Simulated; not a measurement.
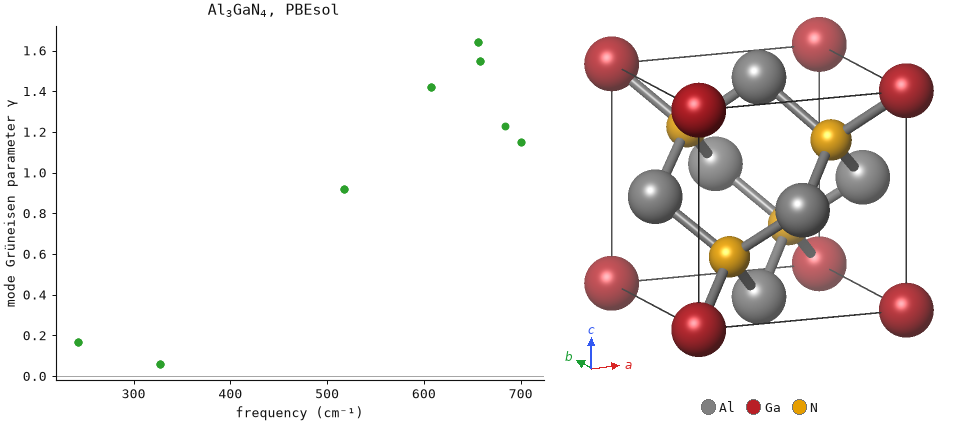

Figure. Mode Grüneisen parameters against frequency for Al₃GaN₄, space group P-43m (No. 215). The cell is drawn beside the plot.

They run from 0.06 to 1.64; none is negative, so every mode shown stiffens under compression.

Computed with an electronic-structure code: mode Grüneisen parameters, minus d ln(frequency) over d ln(volume), from cells at 0.98 and 1.02 times the rest volume with shape and atoms relaxed, modes matched by rank; plane waves with PAW datasets, Γ-centred k mesh. Level: PBEsol, no spin polarisation.

```json
{"setting": "wave cutoff", "value": "420 eV"}
{"setting": "k mesh", "value": "6×6×6"}
{"setting": "occupations", "value": "fixed"}
{"setting": "phonon method", "value": "linear response"}
{"setting": "q mesh", "value": "1×1×1"}
```

The given structure:
```xyz
8
Lattice="4.4072 0.0000 0.0000 0.0000 4.4072 0.0000 0.0000 0.0000 4.4072" Properties=species:S:1:pos:R:3 pbc="T T T"
Al    2.2036    2.2036    0.0000
Al    2.2036    0.0000    2.2036
Al    0.0000    2.2036    2.2036
Ga    0.0000    0.0000    0.0000
N     3.2821    3.2821    1.1251
N     3.2821    1.1251    3.2821
N     1.1251    3.2821    3.2821
N     1.1251    1.1251    1.1251
```

Wall time of the runs: PBEsol relaxation (2 runs, 8 atoms), 5.1 to 5.5 s each; PBEsol cell relaxation (8 atoms), 18 s; PBEsol phonon run (3 runs), 87 s to 2.2 min each. They ran on 2 threads of Intel Xeon Platinum 8488C (Sapphire Rapids) or Intel Xeon at 2.7 GHz. The times give a sense of scale, and aren't a controlled comparison. The hosts were shared with other jobs. The program was a development build.
